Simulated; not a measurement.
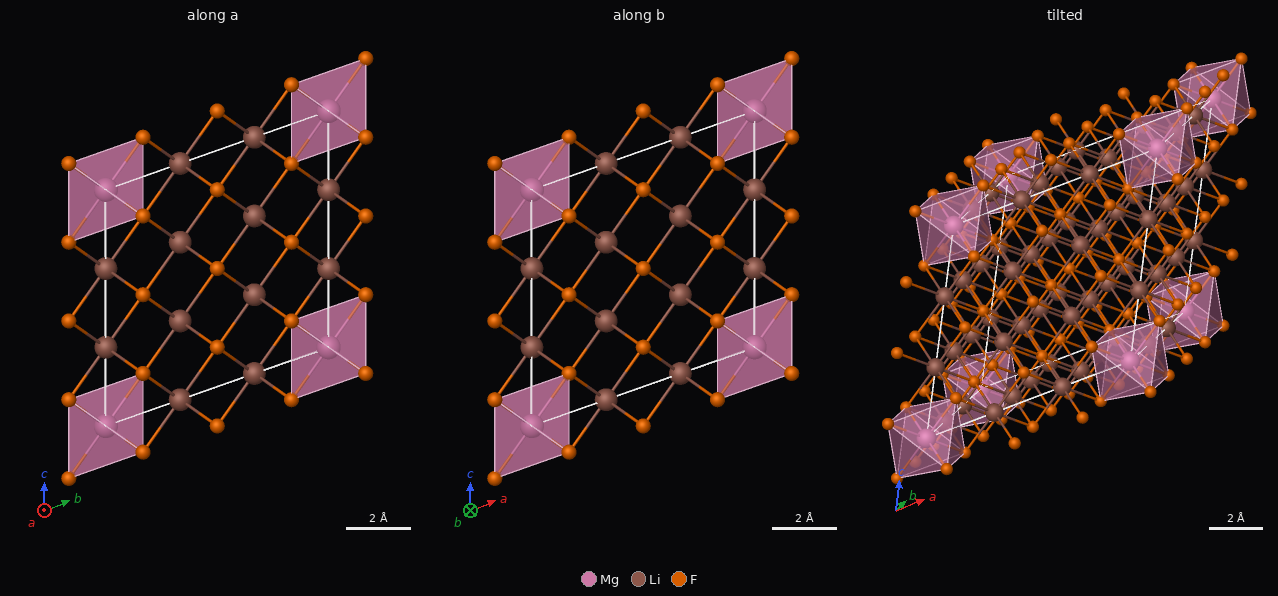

Crystal structure, polyhedral style, seen along the a axis, along the b axis and slightly off an axis. Thin lines show the simulation cell, with boundary atoms drawn in all their periodic places. A few atoms beyond the faces are included.

The bonds drawn are F–Li up to 2.41 Å, F–Mg up to 2.57 Å (cut-off distances).

The composition is Li26MgF27.

> Give the coordination environment of Mg.

Each Mg has six F in an octahedral arrangement at about 2.0 Å.

> What surrounds each Li atom?

Six F in an octahedral arrangement at about 2.0 Å.

> Is the bonded network molecular, chain-like, layered or three-dimensional?

With all bonds counted the structure is a three-dimensional framework. Leaving out the bonds to Li, what remains is separate MgF6 groups.

> Identify the polyhedra and their connectivity.

The polyhedra are MgF6 octahedra; they share no atoms with one another.

Its origin is a structure as deposited in the Crystallography Open Database, repeated into a supercell with a point defect put in. Earlier steps of the study may have refined or changed the cell and positions. A calculation with the program used it as input.

At this level of theory the cell isn't at rest (compressed, at 6 GPa), so its distances can differ from those at equilibrium, the more so the softer the solid.

The run behind this (54 atoms in its input) needed 2.9 min of wall time on one thread of Arm Neoverse V1, with a peak memory of 1.4 GiB. The command was `dft run input.yaml --threads 1 --pin off --max-ram 3072MiB --backend cpu --events-out ev --progress --plain --runs-dir out`. The host was shared with other jobs. The program was a development build.
